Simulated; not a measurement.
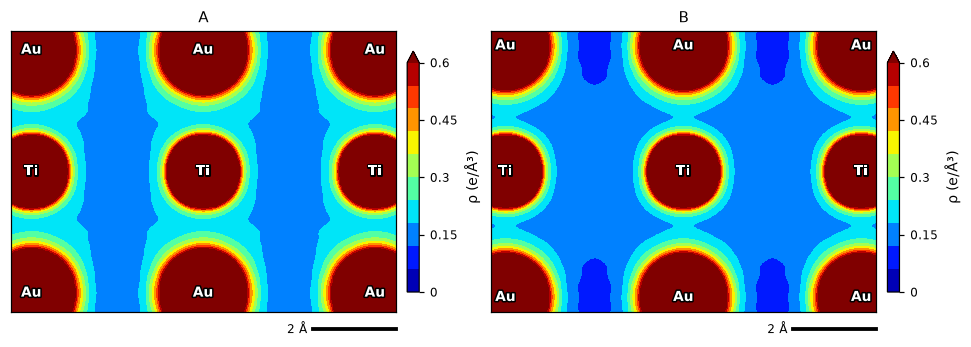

Ti3Au. The valence charge density (pseudo) of two cells that differ in size, on the (101) plane of each (indices in the axes of the calculation cell), at one length scale and on one colour scale; one has 18.1 and the other 20.1 Å³ an atom.

These are results of DFT PBE, scalar-relativistic, plane waves, PAW, not measurements.

In a PAW calculation such maps are meaningful between the atoms, not at the nuclei.

The larger cell:

```xyz
4
Lattice="4.3162 0.0000 0.0000 0.0000 4.3162 0.0000 0.0000 0.0000 4.3162" Properties=species:S:1:pos:R:3 pbc="T T T"
Ti    0.0000    2.1581    2.1581
Ti    2.1581    0.0000    2.1581
Ti    2.1581    2.1581    0.0000
Au    0.0000    0.0000    0.0000
```

The smaller cell: a = 4.168 Å, b = 4.168 Å, c = 4.168 Å, α = 90.00°, β = 90.00°, γ = 90.00°.

Which is the denser cell? Describe the effect of the change.

Answer. Panel A is the smaller cell, by 10 % in volume. From the larger cell to the smaller, Ti–Au goes from 3.05 to 2.95 Å, and the density at its midpoint from 0.21 to 0.24 e/Å³; the pressure goes from −16 to −8 GPa.

Timing: of two timed runs behind this (PBE single point; inputs of 4 atoms), the shorter took 22 s of wall time and the longer 23 s, on one thread (processor not recorded). Launch command: `dft run input.yaml --threads 1 --pin off --max-ram 1331MiB --backend cpu --events-out ev --progress --plain --runs-dir out`. The program was a development build.
